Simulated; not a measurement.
Band-structure calculation, with input and output: Sn$_{2}$Ir

System: Sn$_{2}$Ir (3 atoms in the cell).
Method: DFT, LDA, all-electron LAPW, scalar-relativistic, no spin polarisation.

The structure derives from an entry of the Crystallography Open Database. It belongs to a series of runs on one base structure; here: volume scaled by 0.99. Figures and captions count atoms from 1; the log counts them from 0 in places.

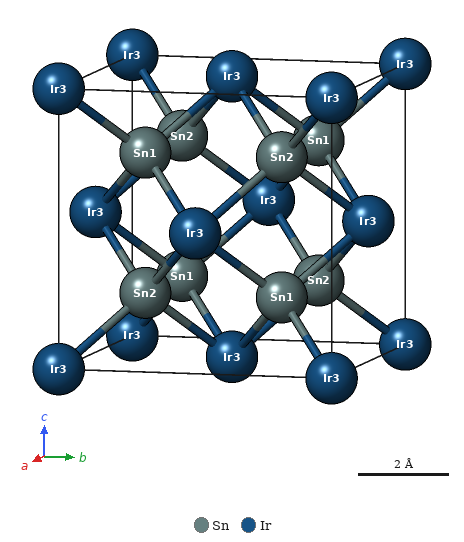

Fig. 1: The structure (ball-and-stick view of the cell 4 times as large as that of the calculation, set on its symmetry axes, seen slightly off an axis; atoms are numbered from 1 in the order of the input). An atom can appear more than once, as a periodic image. Near neighbours in the periodic cell (some may lie outside the picture): Sn has 4 Ir at 2.74 Å; Ir has 8 Sn at 2.74 Å.

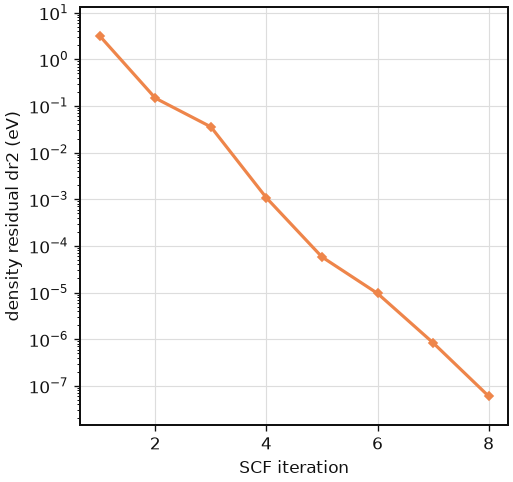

Fig. 2: Convergence of the self-consistent field: density residual dr2 against the SCF iteration. The residual falls at every step.

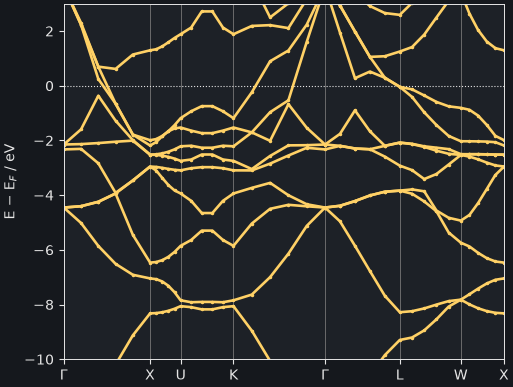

Fig. 3: Band structure along Γ–X–U–K–Γ–L–W–X, with energies from the Fermi level. Bands cross the Fermi level: a metal at this level of theory.

The input and output of the run follow.

## Input
```yaml
crystal:
  lattice:
    - [0.0, 3.1584012586, 3.1584012586]
    - [3.1584012586, 0.0, 3.1584012586]
    - [3.1584012586, 3.1584012586, 0.0]
  atoms:
    - { symbol: Sn, position: [0.25, 0.25, 0.25] }
    - { symbol: Sn, position: [0.75, 0.75, 0.75] }
    - { symbol: Ir, position: [0.0, 0.0, 0.0] }
kpoints:
  mp_grid: { grid: [10, 10, 10] }
  band_path:
    path:
      - [0.0, 0.0, 0.0]
      - [0.5, 0.0, 0.5]
      - [0.625, 0.25, 0.625]
      - [0.375, 0.375, 0.75]
      - [0.0, 0.0, 0.0]
      - [0.5, 0.5, 0.5]
      - [0.5, 0.25, 0.75]
      - [0.5, 0.0, 0.5]
    npoints: 5
scf:
  occupations: { method: fermi_dirac, width: 0.03 }
hamiltonian:
  xc: lda
  pseudopotentials: { kind: all_electron, lapw: { basis_error: 0.001 } }
output:
  forces: true
  stress: true
  eigenvalues: true
```

Command:
```bash
dft run input.yaml --threads 1 --pin off --max-ram 4096MiB --backend cpu --events-out ev --progress --plain --runs-dir out
```

## Output
```
LAPW: plane waves up to 8.496 Å⁻¹, error target 1.0e-3 eV per atom; small_component_spin mean_spin; Sn in spheres of 1.362 Å, 22 of its electrons in bands, Dirac shells []; Ir in spheres of 1.373 Å, 41 of its electrons in bands, Dirac shells [] (how accurate: hamiltonian.pseudopotentials.lapw.basis_error, Limitations)
Engine: dft, aarch64-unknown-linux-gnu
Pseudopotentials: kind: all_electron
Pseudopotential: Sn, LAPW, valence charge 22, lapw/all_electron/scalar/gaussian/Sn, Koelling and Harmon's equation, gaussian nucleus
Pseudopotential: Ir, LAPW, valence charge 41, lapw/all_electron/scalar/gaussian/Ir, Koelling and Harmon's equation, gaussian nucleus
Functional definition: SPW92
  exchange = slater_x
  correlation = pw_c
Crystal: 3 atoms, lattice volume = 63.013 Å³
Basis set: ecut = 275.0028815324469 eV, 645 PW (Γ), exchange–correlation at level 2
Bands: 51, of which v1, the nominal top of the filled ones, is band 43 counted from 1 (42 counted from 0)
Symmetry: 48 space group operations
Space group: Fm-3m (ITA 225), of the structure as read, at distance tolerance 4.0e-5 Å
k-points: 47 of 1000
Non-local potential: Sn, projectors of the file, none
Non-local potential: Ir, projectors of the file, none
Initial density: superposition of atomic densities (chi_scale 0.1, normalization cell, long waves kept (reshape's long-wave potential 0.00 eV rms))
Initial wavefunctions: plane waves of lowest kinetic energy (no species holds an atomic orbital)
Functional: x = slater, c = lda
iter 1 solved again at ethr=3.71e-3 eV; its pass at ethr=1.00e-1 eV (dr2=3.16e0 eV) is discarded
SCF iter   1: F=—  HF=-820646.085692 eV  |F-HF|=—  |Δ(HF+E_count)|=         —  Δρ=4.48e-2  dr2=3.16e0  ethr=3.71e-3  ⟨swp⟩=2.0  Hψ=15560  notcnv=0
preconditioner: auto → LDOS  [metal: Δε(μ)=0.032 eV  Ē_g=19.066 eV  σ=0.030 eV  W_gap=0.26  n_scr=26 (ndim 8)  ℏωp=28.5 eV  f_vac=0.062  D(μ)=1.72/eV (n_scr^D=14)  β→1.0]
iter 2 solved again at ethr=1.73e-4 eV; its pass at ethr=3.71e-3 eV (dr2=1.47e-1 eV) is discarded
SCF iter   2: F=—  HF=-820645.178660 eV  |F-HF|=—  |Δ(HF+E_count)|=   9.07e-1  Δρ=1.24e-2  dr2=1.47e-1  ethr=1.73e-4  ⟨swp⟩=2.0  Hψ=12299  notcnv=0
SCF iter   3: F=—  HF=-820645.013475 eV  |F-HF|=—  |Δ(HF+E_count)|=   1.65e-1  Δρ=5.23e-3  dr2=3.56e-2  ethr=1.73e-4  ⟨swp⟩=2.4  Hψ=7258  notcnv=0
SCF iter   4: F=—  HF=-820644.985993 eV  |F-HF|=—  |Δ(HF+E_count)|=         —  Δρ=1.11e-3  dr2=1.07e-3  ethr=4.18e-5  ⟨swp⟩=2.0  Hψ=7137  notcnv=0
the basis was enlarged: its passes take 265.1 KiB over the memory plan, 1 of 1 planned eigensolver slots
SCF iter   5: F=—  HF=-820644.984621 eV  |F-HF|=—  |Δ(HF+E_count)|=   1.37e-3  Δρ=4.36e-4  dr2=5.78e-5  ethr=1.26e-6  ⟨swp⟩=2.0  Hψ=6844  notcnv=0
SCF iter   6: F=—  HF=-820644.984605 eV  |F-HF|=—  |Δ(HF+E_count)|=   1.62e-5  Δρ=1.70e-4  dr2=9.57e-6  ethr=6.80e-8  ⟨swp⟩=2.0  Hψ=6841  notcnv=0
SCF iter   7: F=—  HF=-820644.984602 eV  |F-HF|=—  |Δ(HF+E_count)|=   2.54e-6  Δρ=4.60e-5  dr2=8.36e-7  ethr=1.13e-8  ⟨swp⟩=2.0  Hψ=6841  notcnv=0
SCF iter   8: F=-820644.984603 eV  HF=-820644.984603 eV  |F-HF|=2.18e-8  |Δ(HF+E_count)|=   3.54e-7  Δρ=9.97e-6  dr2=6.00e-8  ethr=9.84e-10  ⟨swp⟩=2.0  Hψ=6841  notcnv=0
SCF 1 converged in 8 iterations: F = -820644.984603 eV  dr2 = 6.00e-8
NSCF: frozen V_eff on 36 k-points
SCF converged after 8 iterations
Free energy (F): -820644.984603 eV
Harris-Foulkes:  -820644.984603 eV  (|F-HF|=2.18e-8)
Internal energy: -820644.979150 eV  (E = F + TS)
E sigma→0 (E₀):  -820644.981877 eV
Entropy (-TS):   -0.005452 eV (-1.817 meV/atom)
Fermi energy:    18.591303 eV
--- Per-component energies (eV) ---
  E_band       = -4541.340906
  E_kinetic    = 901536.436828
  E_xc         = -17907.747606
  E_electrostatic = -1704273.668372  (all electrons and nuclei)
  E_smearing   = -0.005452  (= −TS)
  E_closure    = 0.000000  (closes the sum)
  E_atoms      = -820624.422434  (free atoms, spherical and without spin; not in F)
  Σ components = -820644.984603   (vs F -820644.984603, Δ=0.00e0)
  Basis errors (estimates in eV, not in F): energy 3.6e-4 per atom: plane waves 3.2e-4 (1.7e-4 summed), levels above the bands 4.8e-128, relativity 8.6e-9, radial functions 4.6e-5, core shells 2.9e-7; eigenvalues (radial functions only) 1.6e-6; not estimated: angular momenta, meshes, grids; target (lapw.basis_error) 1.0e-3; muffin-tin radii Sn 1.362 Å, Ir 1.373 Å
--- Forces (eV/Å), atoms counted from 1 ---
  atom   1  Sn     0.00000000     0.00000000     0.00000000
  atom   2  Sn    -0.00000000    -0.00000000    -0.00000000
  atom   3  Ir    -0.00000000     0.00000000     0.00000000
  max |Σ_I F_I| component: 9.25e-18 eV/Å
--- Stress (GPa, compression-positive) ---
       -0.855743       0.000000       0.000000
        0.000000      -0.855743       0.000000
        0.000000       0.000000      -0.855743
  P = ⅓ Tr σ = -0.8557 GPa (-8.557 kbar)
--- Band table (eV; the first three rows and the last of 47) ---
  k-point 0: bands = ["-265.2775", "-265.2775", "-265.2775", "-265.2326", "-265.2326", "-110.2301", "-110.2295", "-73.0191", "-66.1568", "-66.1568", "-66.1568", "-66.1528", "-66.1528", "-66.1528", "-37.4413", "-37.4074", "-37.4074", "-37.4074", "-37.3810", "-37.3810", "-37.3810", "-29.8829", "-29.8829", "-29.8829", "-2.8459", "-2.8459", "-2.7210", "-2.7210", "-2.7210", "-2.5541", "-2.5541", "-2.5541", "-2.4137", "-2.4137", "6.9102", "14.1371", "14.1371", "14.1371", "16.2627", "16.4427", "16.4427", "22.2242", "22.2242", "22.2242", "22.5588", "22.5588", "22.5588", "23.2159", "23.2159", "23.2159", "24.3486"]
  k-point 1: bands = ["-265.2775", "-265.2775", "-265.2775", "-265.2326", "-265.2326", "-110.2301", "-110.2296", "-73.0191", "-66.1567", "-66.1567", "-66.1567", "-66.1529", "-66.1529", "-66.1529", "-37.4413", "-37.4074", "-37.4074", "-37.4074", "-37.3810", "-37.3810", "-37.3810", "-29.8830", "-29.8829", "-29.8829", "-2.8355", "-2.8355", "-2.7203", "-2.7168", "-2.7168", "-2.5579", "-2.5579", "-2.5562", "-2.4247", "-2.4247", "7.0355", "13.6322", "14.2018", "14.2018", "16.3938", "16.3938", "16.8322", "20.5313", "21.5255", "21.5255", "22.5236", "22.7320", "22.7320", "23.6085", "23.7567", "23.7567", "25.6866"]
  k-point 2: bands = ["-265.2775", "-265.2775", "-265.2775", "-265.2326", "-265.2326", "-110.2301", "-110.2296", "-73.0191", "-66.1564", "-66.1564", "-66.1564", "-66.1532", "-66.1532", "-66.1532", "-37.4413", "-37.4074", "-37.4074", "-37.4074", "-37.3810", "-37.3810", "-37.3810", "-29.8834", "-29.8829", "-29.8829", "-2.8053", "-2.8053", "-2.7158", "-2.7047", "-2.7047", "-2.5691", "-2.5691", "-2.5648", "-2.4565", "-2.4565", "7.4048", "12.7397", "14.3733", "14.3733", "16.2964", "16.2964", "17.6912", "18.8667", "20.5747", "20.5747", "21.9753", "22.7742", "22.7742", "23.9731", "24.7436", "24.7436", "28.0397"]
  k-point 46: bands = ["-265.2775", "-265.2775", "-265.2775", "-265.2326", "-265.2326", "-110.2299", "-110.2298", "-73.0192", "-66.1573", "-66.1572", "-66.1555", "-66.1541", "-66.1524", "-66.1523", "-37.4413", "-37.4074", "-37.4074", "-37.4074", "-37.3810", "-37.3810", "-37.3810", "-29.8840", "-29.8836", "-29.8831", "-2.7665", "-2.7311", "-2.7201", "-2.6720", "-2.6336", "-2.6300", "-2.6070", "-2.5711", "-2.5432", "-2.4916", "10.5950", "10.9675", "12.7128", "13.8680", "15.9989", "16.0873", "16.0879", "16.5601", "17.7114", "21.2256", "22.9061", "23.4542", "25.3103", "25.8075", "28.1860", "29.3677", "29.8265"]
```

## Summary

```tsv
quantity	value
outcome	converged
space group (tolerance 0.01 Å)	Fm-3m (225)
electrons in bands	85
free energy	−820644.9846 eV
Fermi energy	18.591 eV
pressure	−0.86 GPa
electronic character	metal
largest force (length of the vector)	under 0.001 eV/Å
hardware	1 thread of Arm Neoverse V2, 112 GiB of memory available, shared host
wall time	43 s
peak memory	0.54 GiB
```

Spin–orbit coupling is left out, which matters for Ir.
